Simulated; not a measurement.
# Calculations on In

## 1. A change

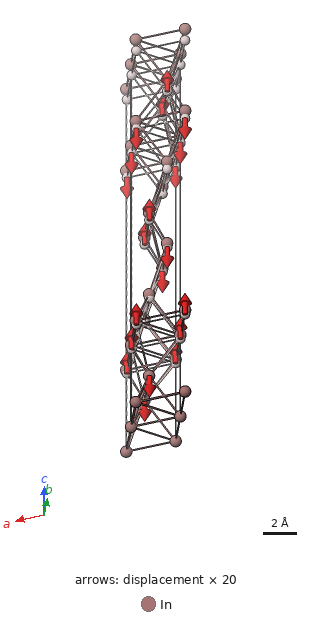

A symmetric starting cell of In, drawn pale, and a changed version of it, drawn solid. The red arrows show how the atoms are displaced (without the part that the change of the cell carries along), magnified 20 times. Besides, the cell is strained by +3.0 % along c and +1.5 % across it (volume +6.1 %). A ball-and-stick model of the conventional cell (3 times the calculation's cell), repeated 1 × 2 × 1 with one cell outlined, seen from a free direction. Lengths and directions refer to the drawn axes.

Computed with DFT PBE, scalar-relativistic, plane waves, PAW. (plane-wave cutoff 420 eV; k-point mesh 15 × 15 × 15; occupations gaussian; smearing width 0.1 eV; no spin polarisation)

**How are the atoms displaced, and what does the calculation give?**

Atoms are displaced by 0.08 Å relative to the cell. No relaxation follows. The starting cell wasn't computed here and needn't be at equilibrium, so pressure and forces aren't due to the change alone. Near-neighbour distances before and after: In–In 3.339 → 3.389 to 3.546 Å, In–In 3.352 → 3.374 Å. The space group stays R-3m (No. 166). The pressure is −0.5 GPa (not all of it need come from the change, since the unchanged cell can be under pressure at this level too). The largest forces, 0.19 eV/Å, act on 2 In atoms of the calculation's cell. The forces point straight back along the displacements (cosine −1.00).

## 2. A change

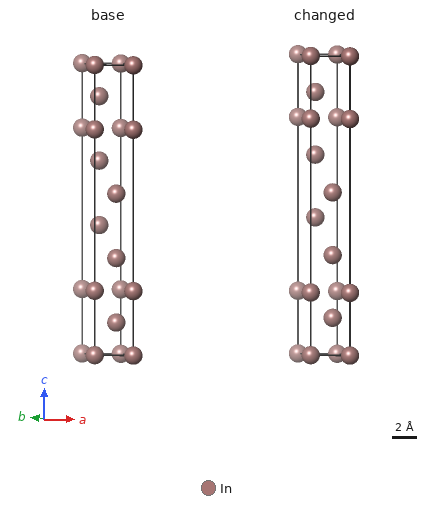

Left: a symmetric starting cell of In. Right: the same structure after one change, at the same scale. The picture is a spheres-only view of the conventional cell (3 times the calculation's cell), seen from a free direction. Lengths and directions refer to the drawn axes.

Level of theory: DFT PBEsol, scalar-relativistic, plane waves, PAW. (plane-wave cutoff 420 eV; k-point mesh 15 × 15 × 15; occupations gaussian; smearing width 0.1 eV; no spin polarisation)

Question: What was changed?

Answer: The cell is strained by +3.1 % along c and +1.6 % across it (volume +6.4 %) and atoms are displaced by 0.32 Å relative to the cell. No relaxation follows. The starting cell wasn't computed here and needn't be at equilibrium, so pressure and forces aren't due to the change alone.

Question: And its effect?

Answer: The pressure is 0.0 GPa (not all of it need come from the change, since the unchanged cell can be under pressure at this level too). The principal stresses (compression positive) are 0.9 GPa along c and −0.5 GPa across it. The largest forces, 1.6 eV/Å, act on 2 In atoms of the calculation's cell. The forces point straight back along the displacements (cosine −1.00). Some distances before and after: In–In 3.339 → 2.928 to 3.392 Å, In–In 3.352 → 3.702 Å. The space group stays R-3m (No. 166).

## 3. Distortion

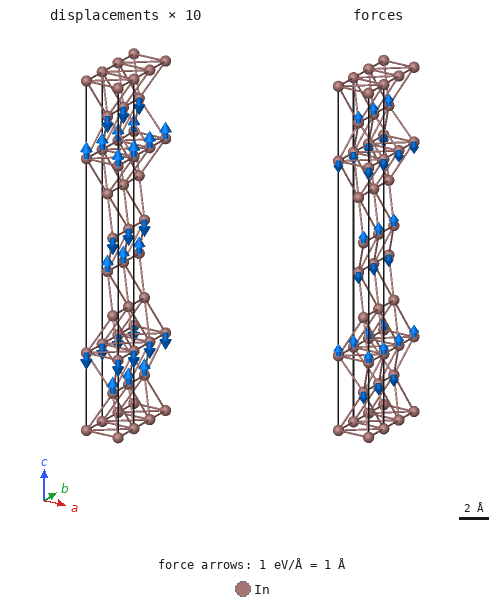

Left: a symmetric starting cell of In, with blue arrows for the displacements applied to it (without the part that the change of the cell carries along). Right: the displaced structure with the computed forces. Besides, the cell is strained by −1.5 % along c and −4.5 % across it (volume −10.2 %). The picture is a ball-and-stick view of the conventional cell (3 times the calculation's cell), repeated 1 × 3 × 1 with one cell outlined, seen slightly off an axis. Lengths and directions refer to the drawn axes.

Computed with DFT PBE, scalar-relativistic, plane waves, PAW. (plane-wave cutoff 420 eV; k-point mesh 15 × 15 × 15; occupations gaussian; smearing width 0.1 eV; no spin polarisation)

Q: Where do the forces point?

A: Atoms are displaced by 0.12 Å relative to the cell. No relaxation follows. The starting cell wasn't computed here and needn't be at equilibrium, so pressure and forces aren't due to the change alone. The pressure is 8.6 GPa (not all of it need come from the change, since the unchanged cell can be under pressure at this level too). The principal stresses (compression positive) are 8.2 GPa along c and 8.8 GPa across it. The largest forces, 0.85 eV/Å, act on 2 In atoms of the calculation's cell. The forces point straight back along the displacements (cosine −1.00). Among the bonded contacts that change: In–In 3.339 → 3.058 to 3.188 Å, In–In 3.352 → 3.368 Å. The space group stays R-3m (No. 166).

## 4. Distortion

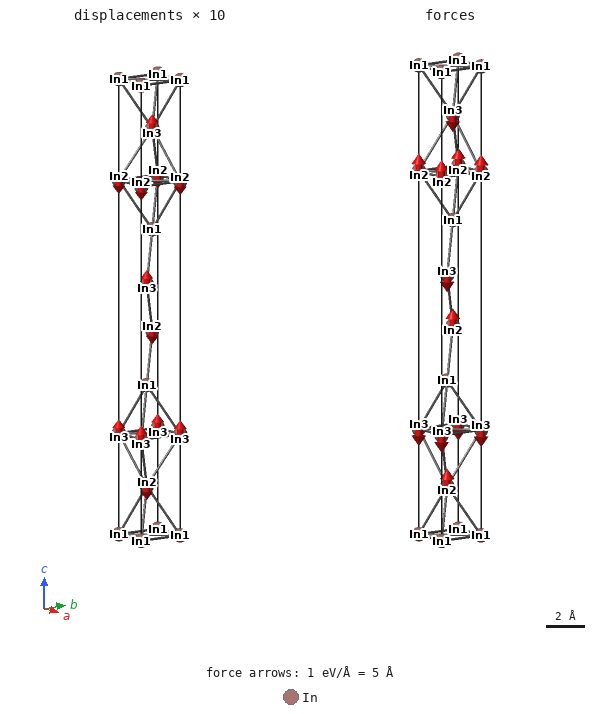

Left: a symmetric starting cell of In, with red arrows for the displacements applied to it (without the part that the change of the cell carries along). Right: the displaced structure with the computed forces. Besides, the cell is strained by +3.0 % along c and +1.5 % across it (volume +6.1 %). A ball-and-stick model of the conventional cell (3 times the calculation's cell), seen slightly off an axis. Lengths and directions refer to the drawn axes.

Method: DFT PBE, scalar-relativistic, plane waves, PAW. (plane-wave cutoff 420 eV; k-point mesh 15 × 15 × 15; occupations gaussian; smearing width 0.1 eV; no spin polarisation)

How do the forces relate to the distortion?

Atoms are displaced by 0.08 Å relative to the cell: In3 0.08 Å along +c. No relaxation follows. The starting cell wasn't computed here and needn't be at equilibrium, so pressure and forces aren't due to the change alone. Among the bonded contacts that change: In–In 3.339 → 3.389 to 3.546 Å, In–In 3.352 → 3.374 Å. The space group stays R-3m (No. 166). The pressure is −0.5 GPa (not all of it need come from the change, since the unchanged cell can be under pressure at this level too). The largest forces, 0.19 eV/Å, act on In2 and In3; on In2 it points along +c. The forces point straight back along the displacements (cosine −1.00).

Wall times with 3 atoms in the input: PBE single point (2 runs), 30 s each; PBEsol single point, 39 s. They ran on one thread (processor not recorded). This isn't a like-for-like benchmark. The program was a development build.
